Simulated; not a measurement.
## Single-point calculation, with input and output: Sn₅O₄ (part 2 of 2)

The same run, continued: Sn₅O₄ (slab, 18 atoms in the cell); DFT r2SCAN, scalar-relativistic, plane waves, PAW, no spin polarisation; cutoff 500 eV, 9×6×1 k-mesh, Gaussian smearing of 0.05 eV. The structure derives from an entry of the Crystallography Open Database. It belongs to a series of runs on one base structure; here: (1 0 1) slab cut from the bulk.

Geometry of the input (Å; fractional positions):
```
3.8080  0.0000  0.0000
0.0000  6.2327  0.0000
0.0000  0.0000  27.1642
Sn 0.5000  0.8543  0.2761
Sn 0.0000  0.3323  0.2800
O  0.5000  0.1866  0.3058
O  0.0000  0.3733  0.3613
Sn 0.5000  0.2276  0.3871
Sn 0.0000  0.7056  0.3910
O  0.5000  0.5599  0.4168
O  0.0000  0.7466  0.4723
Sn 0.5000  0.6009  0.4981
Sn 0.0000  0.0789  0.5019
O  0.5000  0.9332  0.5277
O  0.0000  0.1199  0.5832
Sn 0.5000  0.9742  0.6090
Sn 0.0000  0.4522  0.6129
O  0.5000  0.3065  0.6387
O  0.0000  0.4932  0.6942
Sn 0.5000  0.3475  0.7200
Sn 0.0000  0.8255  0.7239
```

### Output, continued
```
  k-point 0: bands = ["-19.8038", "-19.7905", "-19.7460", "-19.7071", "-19.6370", "-19.5462", "-19.4087", "-19.2894", "-19.2748", "-19.2734", "-19.2642", "-19.2630", "-19.2564", "-19.2538", "-19.2517", "-19.2498", "-19.2440", "-19.2364", "-19.2219", "-19.2197", "-19.2175", "-19.2166", "-19.2074", "-19.2039", "-19.2007", "-19.1915", "-19.1896", "-19.1790", "-19.1651", "-19.1625", "-19.1557", "-19.1549", "-19.1425", "-19.1417", "-19.1349", "-19.1307", "-19.1240", "-19.1096", "-19.0977", "-19.0937", "-19.0705", "-19.0658", "-19.0131", "-19.0126", "-18.9694", "-18.9694", "-18.9320", "-18.9320", "-18.9013", "-18.9013", "-18.2357", "-17.9384", "-17.5357", "-17.0862", "-16.6455", "-16.2557", "-15.9535", "-15.7449", "-5.4853", "-5.3638", "-5.2605", "-4.9331", "-4.5447", "-4.4566", "-4.1130", "-3.6657", "-3.5705", "-3.5654", "-3.4311", "-3.2044", "-3.0776", "-2.9740", "-2.9646", "-2.8244", "-2.5483", "-2.3596", "-2.0449", "-1.8425", "-1.3667", "-1.3210", "-0.8621", "-0.8500", "-0.7551", "-0.5901", "-0.5178", "-0.3390", "0.4600", "0.8162", "0.9353", "1.4383", "2.0596", "2.5300", "2.8470", "3.1251", "4.1104", "4.1330", "5.4206", "5.6428", "5.7725", "6.2383", "6.3224", "6.5372", "6.8169", "6.8174", "7.2504", "7.5925", "7.7609", "7.8552", "7.8760", "7.8850", "8.1991", "8.4847", "8.5208"]
  k-point 1: bands = ["-19.8016", "-19.7893", "-19.7454", "-19.7052", "-19.6346", "-19.5447", "-19.4087", "-19.2915", "-19.2707", "-19.2695", "-19.2632", "-19.2620", "-19.2559", "-19.2539", "-19.2536", "-19.2493", "-19.2410", "-19.2358", "-19.2218", "-19.2194", "-19.2176", "-19.2172", "-19.2061", "-19.2037", "-19.1966", "-19.1918", "-19.1880", "-19.1797", "-19.1667", "-19.1644", "-19.1562", "-19.1555", "-19.1453", "-19.1431", "-19.1367", "-19.1306", "-19.1253", "-19.1101", "-19.1024", "-19.0944", "-19.0728", "-19.0688", "-19.0135", "-19.0132", "-18.9700", "-18.9700", "-18.9321", "-18.9320", "-18.9021", "-18.9021", "-18.2299", "-17.9362", "-17.5373", "-17.0902", "-16.6492", "-16.2573", "-15.9536", "-15.7448", "-5.7725", "-5.4583", "-5.1311", "-4.8643", "-4.6703", "-4.5327", "-4.1688", "-3.6933", "-3.4869", "-3.4143", "-3.3029", "-3.1970", "-3.1483", "-2.9206", "-2.8270", "-2.5079", "-2.4151", "-2.3661", "-1.9161", "-1.8463", "-1.3456", "-1.3211", "-0.8874", "-0.8619", "-0.8260", "-0.6622", "-0.5197", "-0.3157", "0.3612", "0.6827", "0.9326", "1.2103", "1.8842", "2.5209", "3.0481", "3.1987", "4.1542", "4.2277", "5.3950", "5.5613", "5.8955", "6.1593", "6.4379", "6.5459", "6.7019", "6.7520", "7.0250", "7.4567", "7.5450", "7.6348", "7.9023", "7.9583", "8.0999", "8.1786", "8.4272"]
  k-point 2: bands = ["-19.7969", "-19.7873", "-19.7442", "-19.7016", "-19.6295", "-19.5417", "-19.4091", "-19.2959", "-19.2619", "-19.2611", "-19.2605", "-19.2595", "-19.2568", "-19.2550", "-19.2533", "-19.2503", "-19.2342", "-19.2330", "-19.2222", "-19.2190", "-19.2189", "-19.2179", "-19.2034", "-19.2027", "-19.1920", "-19.1861", "-19.1860", "-19.1795", "-19.1715", "-19.1705", "-19.1582", "-19.1560", "-19.1505", "-19.1459", "-19.1403", "-19.1305", "-19.1292", "-19.1131", "-19.1096", "-19.0961", "-19.0777", "-19.0747", "-19.0145", "-19.0144", "-18.9711", "-18.9711", "-18.9322", "-18.9322", "-18.9037", "-18.9037", "-18.2180", "-17.9318", "-17.5407", "-17.0982", "-16.6563", "-16.2605", "-15.9539", "-15.7446", "-6.0257", "-5.6697", "-5.1780", "-4.8294", "-4.7853", "-4.6372", "-4.1574", "-3.5704", "-3.4155", "-3.3779", "-3.3477", "-3.1830", "-2.8480", "-2.8339", "-2.4801", "-2.3795", "-2.3285", "-1.8540", "-1.7905", "-1.5489", "-1.3213", "-1.2615", "-0.9767", "-0.8851", "-0.8612", "-0.7971", "-0.5237", "-0.3812", "0.0553", "0.4264", "0.6921", "0.9883", "1.5304", "2.1990", "3.3990", "3.5221", "4.4869", "4.5609", "5.4730", "5.5559", "5.8694", "5.9487", "6.3353", "6.5005", "6.5033", "6.6172", "6.6506", "7.0942", "7.2137", "7.3378", "7.5496", "7.8648", "7.9105", "7.9892", "8.4145"]
  k-point 19: bands = ["-19.7398", "-19.7374", "-19.7308", "-19.7298", "-19.7063", "-19.7017", "-19.6761", "-19.6491", "-19.2751", "-19.2751", "-19.2495", "-19.2487", "-19.2413", "-19.2406", "-19.2393", "-19.2387", "-19.2224", "-19.2223", "-19.2136", "-19.2132", "-19.2106", "-19.2080", "-19.1921", "-19.1919", "-19.1845", "-19.1830", "-19.1631", "-19.1618", "-19.1543", "-19.1538", "-19.1449", "-19.1445", "-19.1370", "-19.1351", "-19.1103", "-19.1098", "-19.1016", "-19.1011", "-19.0819", "-19.0803", "-19.0412", "-19.0411", "-19.0043", "-19.0043", "-18.9826", "-18.9826", "-18.9157", "-18.9157", "-18.8959", "-18.8959", "-17.0079", "-16.9396", "-16.8222", "-16.7136", "-16.6362", "-16.6035", "-16.5649", "-16.5537", "-6.1118", "-6.0900", "-5.7770", "-5.7237", "-5.2747", "-5.2279", "-4.9086", "-4.5732", "-3.9387", "-3.9083", "-3.0129", "-2.9149", "-2.6649", "-2.5659", "-2.4490", "-2.4256", "-2.2599", "-2.2305", "-1.5282", "-1.3503", "-0.8571", "-0.6764", "-0.4559", "-0.3431", "0.0132", "0.0400", "0.2733", "0.2852", "0.6339", "0.6872", "0.9269", "0.9980", "1.0790", "1.1760", "2.2021", "2.2545", "3.5367", "3.7918", "4.0004", "4.0927", "4.6427", "4.8599", "5.4738", "5.6505", "6.0576", "6.4917", "6.9555", "7.0104", "7.8555", "7.9577", "8.0311", "8.0718", "8.1849", "8.5727", "8.6976"]
```

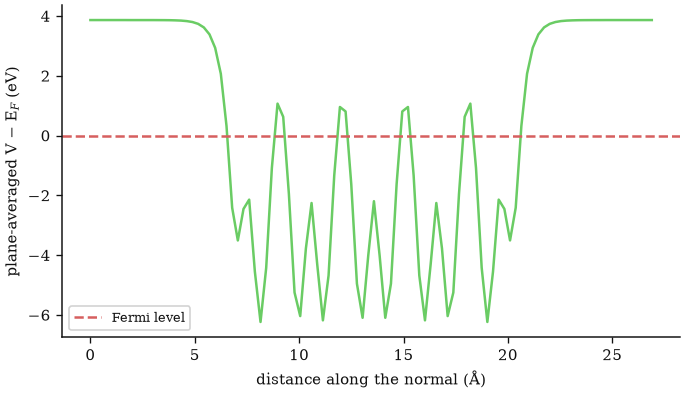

*Plane average of the electrostatic potential energy of an electron across the cell, from the Fermi level.*

The vacuum level lies 3.86 eV above the Fermi level.

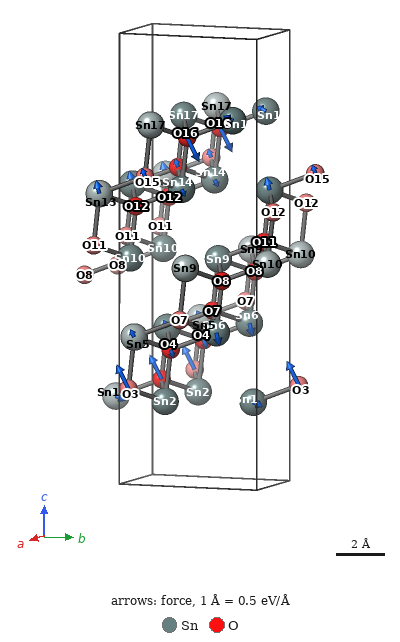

*Forces on the atoms as blue arrows (ball-and-stick view of the cell of the calculation, with the vacuum cut short, seen slightly off an axis; neighbours outside the cell are drawn fainter; atoms are numbered from 1 in the order of the input); the smallest are left out.*

The largest act on O3, O16 (0.58 eV/Å); Sn6, Sn13 (0.30 eV/Å); Sn1, Sn18 (0.24 eV/Å); O4, O15 (0.20 eV/Å), among others. The geometry is not a stationary point of this energy.

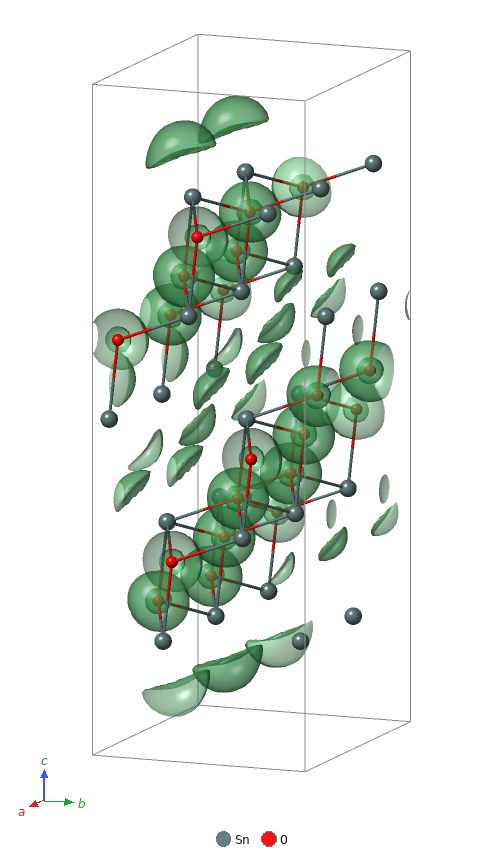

*Isosurface of the ELF at 0.7 (green), seen slightly off an axis. Only the valence region is drawn (cores and ρ < 0.01 e/Å³ removed). Sticks mark near contacts.*

Values along some short contacts: Sn–O (2.22 Å): the ELF is about 0.20 at the midpoint; no shared pair; the contact is polar. The plotted fields are those of the smooth pseudo-waves, so they aren't physical inside the PAW spheres.

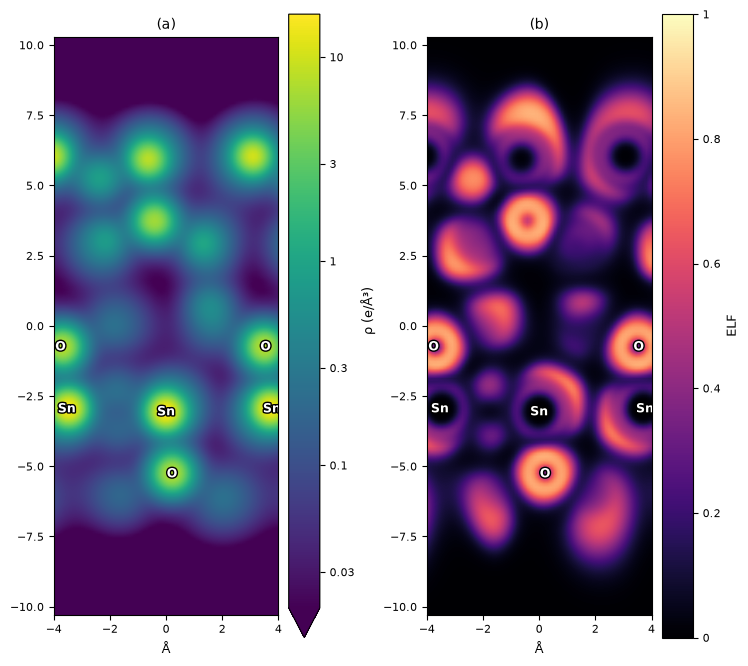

*(a) valence charge density (pseudo); (b) electron localisation function on the (110) plane of the calculation cell, a cut from vacuum to vacuum.*

The section cuts through O and Sn sites. Sn–O (2.22 Å): the density is about 0.46 e/Å³ at the midpoint; the ELF is about 0.20 at the midpoint; a polar contact without a shared pair, in a metal. The density dies away to nearly zero in the vacuum.

### Key numbers

| quantity | value |
| --- | --- |
| outcome | converged |
| electrons treated | 188 |
| free energy | −64932.3570 eV |
| work function, top face | 3.86 eV |
| work function, bottom face | 3.86 eV |
| Fermi energy | 3.633 eV |
| gap on the k-point mesh | none (metallic) |
| work function (upper face) | 3.86 eV |
| largest force (length of the vector) | 0.580 eV/Å |
| wall time | 1.8 min (CPU time 3.6 min) |
| peak memory | 2.9 GiB |

### Notes

Warnings of the run: the exchange-correlation potential is rough where the density is thin.

Hardware used: 2 threads of Intel Xeon 6975P-C (Granite Rapids). The host was shared, and the program was a development build.
